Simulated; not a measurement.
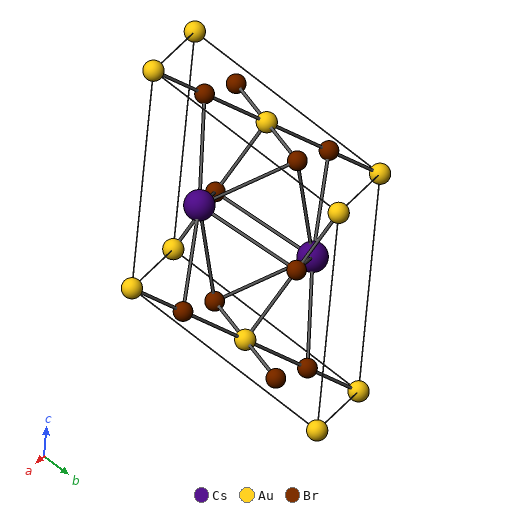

System: CsAuBr₃, space group I4/mmm (No. 139). The picture shows the cell.

Starting cell:
```yaml
crystal:
  lattice:
    - [-3.90342, 3.90342, 5.74322]
    - [3.90342, -3.90342, 5.74322]
    - [3.90342, 3.90342, -5.74322]
  atoms:
    - { symbol: Cs, position: [0.25000, 0.75000, 0.50000] }
    - { symbol: Cs, position: [0.75000, 0.25000, 0.50000] }
    - { symbol: Au, position: [0.00000, 0.00000, 0.00000] }
    - { symbol: Au, position: [0.50000, 0.50000, 0.00000] }
    - { symbol: Br, position: [0.28743, 0.28743, 0.00000] }
    - { symbol: Br, position: [0.22551, 0.77449, 0.00000] }
    - { symbol: Br, position: [0.71257, 0.71257, 0.00000] }
    - { symbol: Br, position: [0.22551, 0.22551, 0.45103] }
    - { symbol: Br, position: [0.77449, 0.22551, 0.00000] }
    - { symbol: Br, position: [0.77449, 0.77449, 0.54897] }
```

Computed with an electronic-structure code: Born effective charges by linear response at the zone centre, in units of the proton charge, Cartesian axes of the given cell; DFT, PBE, plane waves, PAW. Level: PBE, no spin polarisation.

periodic directions 3; potentials PAW; wave cutoff 420 eV; k mesh 4×4×4.

What does the calculation give for the mean Born effective charge of each atom? The cases: Cs 1; Cs 2; Au 1; Au 2; Br 1; Br 2; Br 3; Br 4; Br 5; Br 6.

The largest in size is that of Au 1, 1.76 e, and the charges add up to 0.00 e. Au 2 is the most anisotropic: its diagonal components run from −1.78 to 1.78 e.

```
atom  mean Born effective charge (e)  Born charge xx (e)  Born charge zz (e)
Cs 1                            1.39               1.395               1.394
Cs 2                            1.39               1.395               1.394
Au 1                            1.76               2.414               0.439
Au 2                           -0.59              -1.780               1.780
Br 1                           -1.13              -0.989              -1.412
Br 2                           -0.42              -0.362              -0.546
Br 3                           -1.13              -0.989              -1.412
Br 4                           -0.42              -0.362              -0.546
Br 5                           -0.42              -0.362              -0.546
Br 6                           -0.42              -0.362              -0.546
```

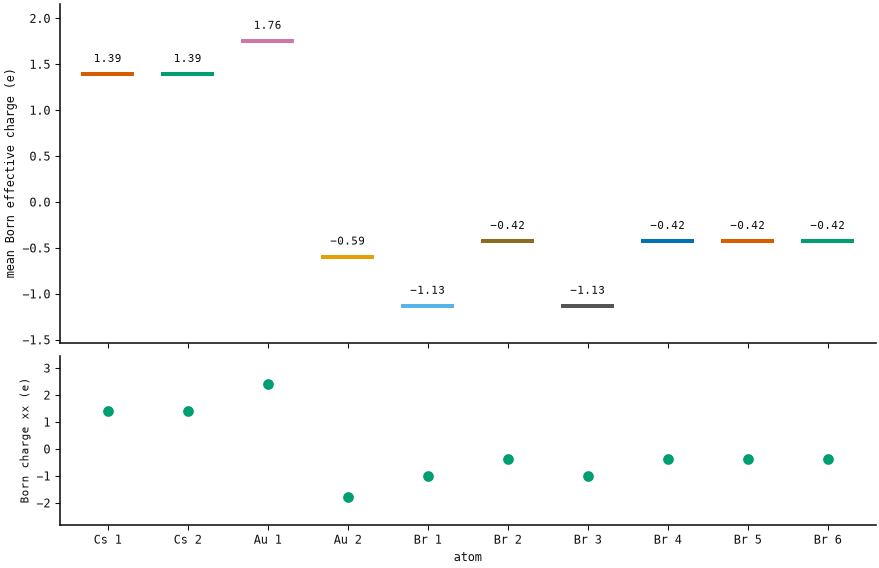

Keep in mind: response not fully shown to be converged on the k mesh.

Cost: the run behind this (10 atoms in its input) took 2.4 min on 4 threads of Intel Xeon Platinum 8488C (Sapphire Rapids), with a peak memory of 2.7 GiB. Launch command: `dft run input.yaml --threads 4 --pin off --max-ram 7372MiB --backend cpu --events-out ev --progress --plain --runs-dir out`. The host was shared with other jobs. The program was a development build.
